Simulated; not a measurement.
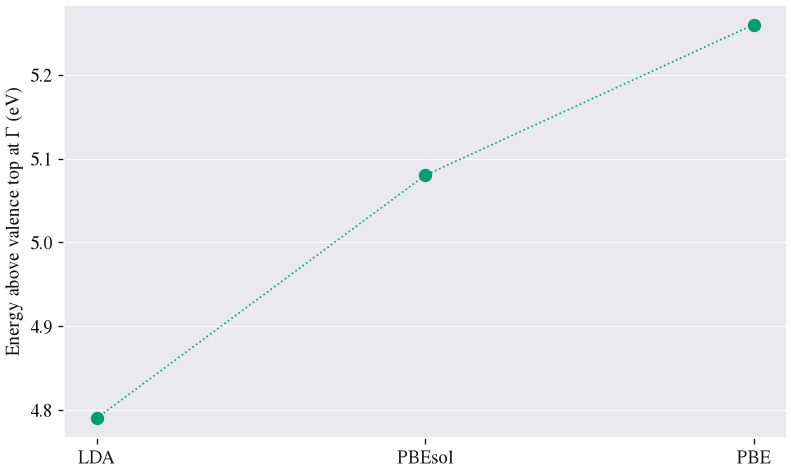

Lowest conduction level at Γ, counted from the valence-band top at Γ, by several methods on one cell of rocksalt RbCl, space group Fm-3m (No. 225), 2 atoms in the primitive cell, volume scaled by a factor 0.94; cubic a = 6.414 Å. All runs are without spin-orbit coupling and carry no moments.

| method | program | Γ (eV) |
| --- | --- | --- |
| LDA | LAPW | 4.79 |
| PBEsol | LAPW | 5.08 |
| PBE | LAPW | 5.26 |

Q: One method is left out: r2SCAN. Predict its row. It was run as: r2SCAN, all-electron LAPW, 7×7×7 k mesh, Fermi-Dirac smearing of 0.05 eV.

A: A meta-GGA of this kind opens the gap over the LDA and GGA values shown, the highest of which is 5.26 eV (PBE) at Γ. r2SCAN gives 5.86 eV at Γ, which is +0.60 eV from PBE at Γ.

Q: How do the methods rank at Γ?

A: From low to high: LDA 4.79, PBEsol 5.08, PBE 5.26, r2SCAN 5.86 eV.

Settings. LDA: all-electron LAPW, 7×7×7 k mesh, Fermi-Dirac smearing of 0.05 eV. PBEsol: all-electron LAPW, 7×7×7 k mesh, Fermi-Dirac smearing of 0.05 eV. PBE: all-electron LAPW, 7×7×7 k mesh, Fermi-Dirac smearing of 0.05 eV.

These are four of the 5 methods that were run on this cell. LDA, GGA and most meta-GGA functionals understate gaps.

Wall-clock times with 2 atoms in the input: PBE single point, 3.3 s; LDA single point, 4 s; PBEsol single point, 4.2 s; r2SCAN single point, 5.6 s. They ran on one thread of Arm Neoverse V1 or Arm Neoverse V2. Each time covers all that its run computed. The hosts were shared, so the times are rough. The program was a development build.
